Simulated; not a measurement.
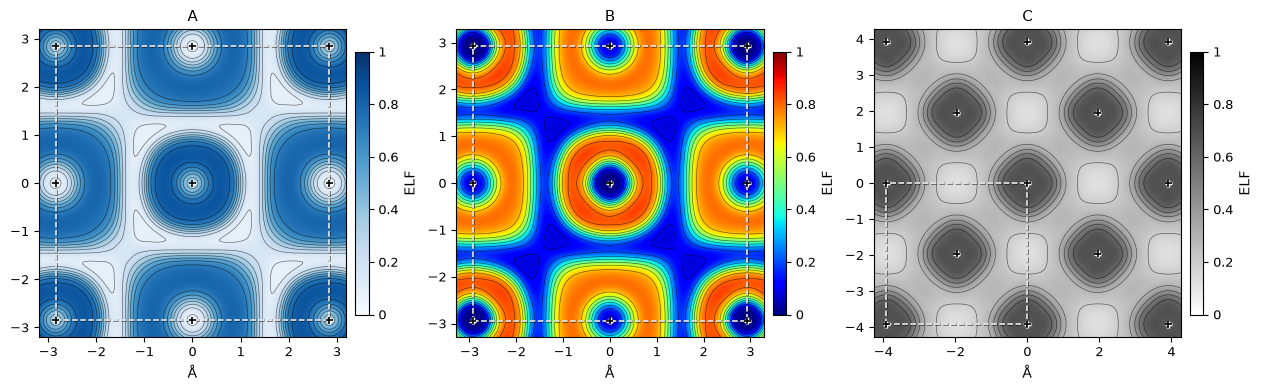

The ELF of 3 systems, each on a plane through atoms (crosses mark nuclei in the plane).

Method: DFT, PBEsol, PAW with the program's default frozen-core files, scalar-relativistic; relaxation of cell and atoms.

System 1: LaSe, the (001) plane of the conventional cell. Space group Fm-3m; computed pressure about 7 GPa in this cell; computed without spin polarisation.

System 2: YSe, the (100) plane of the conventional cell. Space group Fm-3m; computed without spin polarisation.

System 3: Pt, the (001) plane of the conventional cell. Space group Fm-3m.

```
Pt
1.0
     3.91918    0.00000    0.00000
     0.00000    3.91918    0.00000
     0.00000    0.00000    3.91918
Pt
4
Cartesian
  0.0000 0.0000 0.0000
  1.9596 1.9596 0.0000
  1.9596 0.0000 1.9596
  0.0000 1.9596 1.9596
```

Q: Which map belongs to which system?

A: Panel A is system 2, YSe: the plane holds Y and Se. Y–Se (2.85 Å): the ELF is about 0.25 at the midpoint; no shared electron pair shows on this line. Panel B is system 1, LaSe: the plane holds La and Se. La–Se (2.93 Å): the ELF is about 0.20 at the midpoint (no localised pair shows between them). Panel C is system 3, Pt: the plane holds Pt. Pt–Pt (2.77 Å): the ELF is about 0.30 at the midpoint: no localised pair shows between them.

Run times: 3 timed runs behind this (PBEsol relaxation) took 8.9 to 31 s of wall time each, on one thread of Arm Neoverse V1 or Arm Neoverse V2. Launch command of the longest: `dft run input.yaml --threads 1 --pin off --max-ram 3072MiB --backend cpu --events-out ev --progress --plain --runs-dir out`. The hosts were shared, and the program was a development build.
